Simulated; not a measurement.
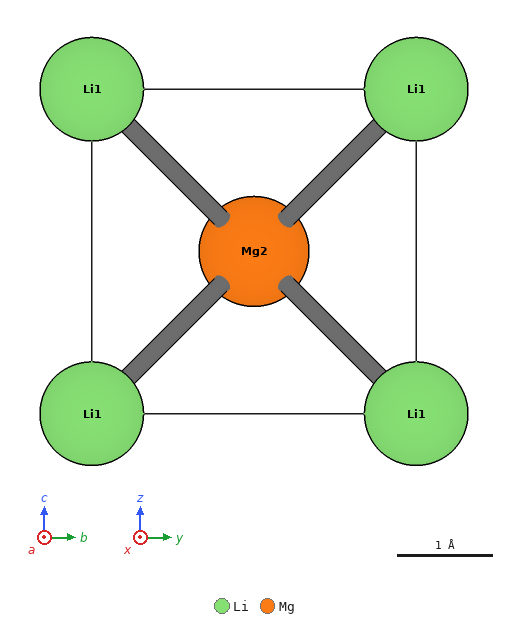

Solid LiMg (Pm-3m): the cell is strained along z alone, with the atoms kept at their fractional coordinates. x, y and z are the Cartesian axes of the input. The picture shows the reference cell. The picture is a ball-and-stick view of the cell of the calculation, seen along the a axis.

Computed with DFT r2SCAN, scalar-relativistic, plane waves, PAW. Set-up: plane-wave cutoff 500 eV; k-point mesh 14 × 14 × 14; occupations gaussian; smearing width 0.15 eV; no spin polarisation. Energies (free energies at the smearing named) are counted from the cell as listed in its source, which wasn't relaxed.

The input:
```yaml
crystal:
  lattice:
    - [3.415326, 0.0, 0.0]
    - [0.0, 3.415326, 0.0]
    - [0.0, 0.0, 3.415326]
  atoms:
    - { symbol: Li, position: [0.0, 0.0, 0.0] }
    - { symbol: Mg, position: [0.5, 0.5, 0.5] }
basis:
  ecutwfc: 500
kpoints:
  mp_grid: { grid: [14, 14, 14] }
hamiltonian:
  xc: r2scan
scf:
  occupations: { method: gaussian, width: 0.15 }
output:
  forces: true
  stress: true
  eigenvalues: true
```

Run as
```bash
dft run input.yaml --threads 1 --pin off --max-ram 1228MiB --backend cpu --events-out ev --progress --plain --runs-dir out
```

> Predict the energy profile (the strain: −0.1500, −0.1125, −0.0750, 0.0000, 0.0375, 0.1125, 0.1500).

```csv
strain,energy change (meV/atom)
−0.1500,96.9
−0.1125,50.6
−0.0750,21.5
0.0000,0.0
0.0375,1.6
0.1125,18.8
0.1500,31.2
```

The lowest computed point lies at the strain 0.00 (0.0 meV/atom). The distortion takes the space group from Pm-3m to P4/mmm. At the strain −0.15 the cell of the drawing goes c 3.415 → 2.903 Å.

The computed profile:

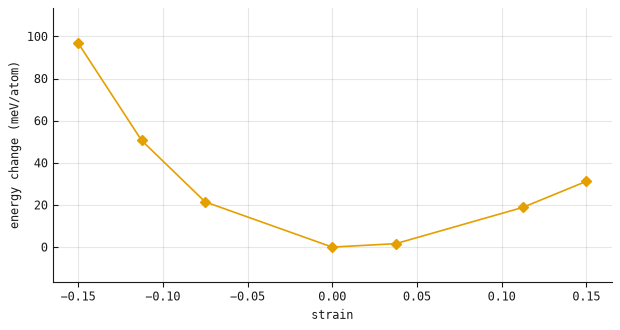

Run times: 7 of the runs behind this (r2SCAN single point; inputs of 2 atoms) needed 7.7 to 20 s of wall time each (median 18 s), on one thread (processor not recorded). The program was a development build.
